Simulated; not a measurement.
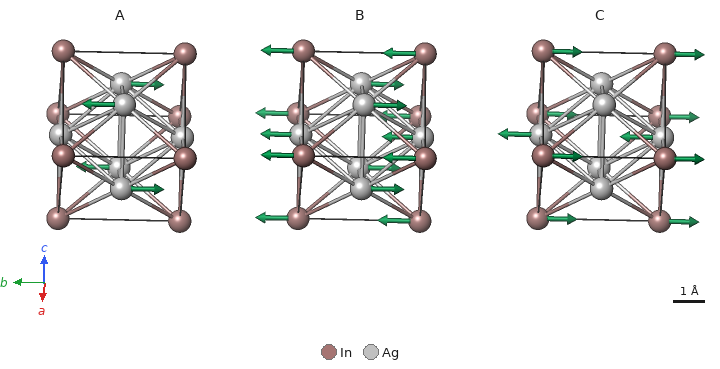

Modes of a crystal of InAg₃ relaxed at 2 GPa, space group Pm-3m (No. 221), at the zone centre (one member of each degenerate set). The green arrows give the relative displacements of the atoms. The picture is a ball-and-stick view of the cell of the calculation, seen from a free direction.

All numbers below come from an electronic-structure code, DFT LDA, scalar-relativistic, plane waves, PAW.

The frequencies depend somewhat on the k-mesh and the smearing.

Q: Which are infrared-active and which Raman-active?

A: A is T₂u, silent by symmetry (neither infrared- nor Raman-active) (106 cm⁻¹). B is T₁u, infrared-active by symmetry (173 cm⁻¹). C is T₁u, infrared-active by symmetry (112 cm⁻¹). The crystal has a centre of inversion, so no mode is both. In a metal the free carriers screen the infrared response.

Time and hardware: the LDA phonon run behind this needed 3.6 min of wall time on one thread of Arm Neoverse V2, with a peak memory of 1.9 GiB. The host was shared, so the time is rough. The program was a development build.
